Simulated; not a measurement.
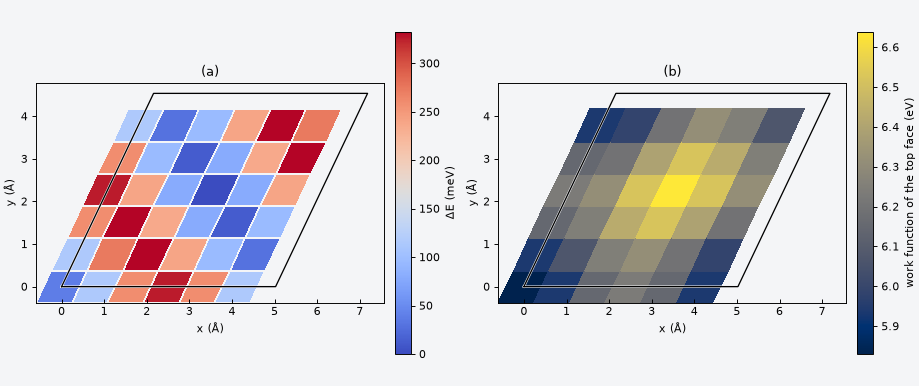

H on a TiAl₃(110) slab cut from the I4/mmm phase, its upper half relaxed before the scan (8 atoms of substrate and one adsorbate in a 1 × 1 cell). H is moved over the surface cell at a fixed height above a rigid substrate; the origin of the map has the adsorbate above Al8; the height is held at 3.00 Å. Places are given modulo a cell vector. The map is drawn in real space over the plane of the surface. The scan uses a 6 × 6 grid; 13 points were computed and 23 follow by symmetry. Energies are in meV, from the lowest grid point. The runs have no spin polarisation, so an open-shell adsorbate far from the surface lies too high. With one adsorbate in each 1 × 1 cell, its nearest image is 5.0 Å away, so neighbouring adsorbates interact. At a fixed height the lowest place need not be the adsorption site. Computed with DFT PBE+D3(BJ), scalar-relativistic, plane waves, PAW. Settings: cutoff 420 eV, k-mesh 6×6×1, gaussian smearing 0.1 eV, no spin polarisation.

Panel (a) is the energy and panel (b) the computed work function of the top face on the same grid.

Drawn: one coloured cell a grid point, the outline of one cell of the plane.

> How does the work function of the top face vary over the map, and what is it at the lowest grid point?

It runs from 5.83 eV at the top site over a surface Al atom, (0/6, 0/6) of the cell vectors to 6.64 eV at the top site over a surface Ti atom, (3/6, 3/6) of the cell vectors. At the lowest grid point, the top site over a surface Ti atom, (3/6, 3/6) of the cell vectors, it is 6.64 eV.

PAW datasets: the set soft_1.

Run time: the run behind this (9 atoms in its input) took 6.8 min (wall time) on one thread of Arm Neoverse V2. Launch command: `dft run input.yaml --threads 1 --pin off --max-ram 3072MiB --backend cpu --events-out ev --progress --plain --runs-dir out`. The host was shared, so the time is rough. The program was a development build.
